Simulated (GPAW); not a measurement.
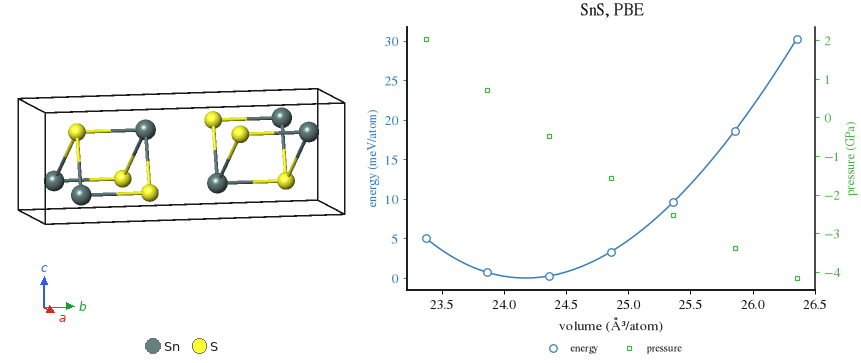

Calculation (GPAW 26.7.0): PAW DFT in plane waves, on a grid or in atomic orbitals, no spin polarisation; energies at scaled volumes of the given cell, shape and fractions fixed, counted from the fit's minimum, third-order Birch-Murnaghan fit. Level: PBE.

k mesh 4×4×4; occupations Fermi–Dirac; smearing width 0.05 eV; potentials PAW data sets made by gpaw setup for the functional; wave cutoff 600 eV; program settings basis pw.

Cell as given: a = 6.103 Å, b = 6.103 Å, c = 4.177 Å, α = 90.00°, β = 90.00°, γ = 140.27°; 4 atoms.

Caption: Energy and pressure against volume for SnS, space group Cmcm (No. 63). The conventional cell is drawn beside the plot.

A third-order Birch–Murnaghan fit gives V0 = 24.18 Å³/atom, B0 = 57.4 GPa and B′ = 4.3. The energy is 5.07 meV/atom at volume 23.37 Å³/atom and 30.23 meV/atom at 26.35 Å³/atom; the lowest computed point is at volume 24.37 Å³/atom (0.27 meV/atom). The pressure falls from 2.03 GPa at volume 23.37 Å³/atom to −4.16 GPa at 26.35 Å³/atom, and changes sign near 24.16 Å³/atom.

Limits of the calculation: coarse k mesh; shape and atomic fractions are frozen while scaling, which makes layered, chain and framework solids too stiff.

A run of the PBE equation of state behind this (4 atoms in its input) took 7.2 min (wall time) on one thread of Arm Neoverse V1. The host was shared with other jobs.
